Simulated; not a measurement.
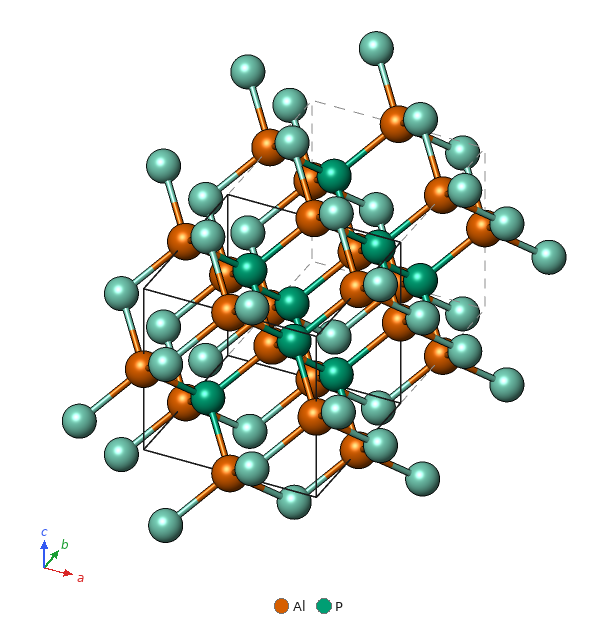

Structure drawing (ball-and-stick), viewed from a general direction. The drawing covers 1×2×1 cells, and the solid lines enclose one drawn cell (a repeat of the simulation cell). Periodic images bonded to atoms of the box are shown as well, in fainter colours.

Caption:

This is AlP. Strictly the space group is Imm2 (No. 44, within 0.01 Å). It is a distorted form of a face-centred cubic structure, space group F-43m (No. 216) within 0.25 Å: zinc blende (sphalerite type). Cell content 4 Al, 4 P; Z = 4. The neighbours of Al are four P in a tetrahedral arrangement. P is coordinated by four Al in a tetrahedral arrangement. The bonds build a three-dimensional framework.

The initial geometry was a structure based on an entry of the Crystallography Open Database. The cell was then strained or its atoms displaced on purpose. It went into a calculation with the program.

Timing: the r2SCAN single point behind this (2 atoms in its input) needed 27 s (wall time) on 2 threads of Arm Neoverse V1, with a peak memory of 0.56 GiB. The host was shared, so the time is rough. The program was a development build.
